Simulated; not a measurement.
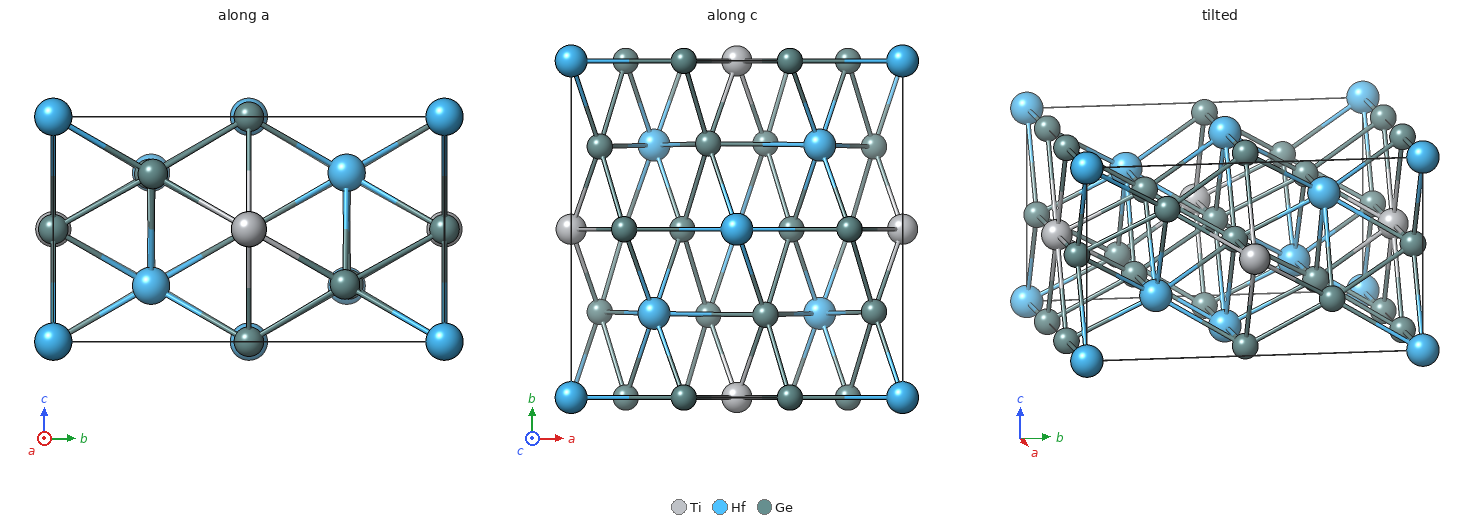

Structure drawing (ball-and-stick), viewed along the a axis, along the c axis and slightly off an axis. The lines enclose the conventional unit cell; boundary atoms appear with their images. Cell: a = 8.861 Å, b = 9.000 Å, c = 5.173 Å, α = 90.00°, β = 90.00°, γ = 90.00°.

Give a description of the structure.

The compound is Hf₃TiGe₈. The lattice is base-centred orthorhombic and the space group C222 (No. 21). The cell holds 24 atoms (6 Hf, 2 Ti, 16 Ge), Z = 2.

The cell started as a structure as deposited in the Crystallography Open Database, with elements exchanged, so it need not be a known form of the compound. The final geometry of a relaxation with DFT r2SCAN, scalar-relativistic, plane waves, PAW is shown.

Time and hardware: the r2SCAN cell relaxation behind this (12 atoms in its input) took 10 min on 2 threads of Intel Xeon Platinum 8488C (Sapphire Rapids), with a peak memory of 2.1 GiB. The host was shared, and the program was a development build.
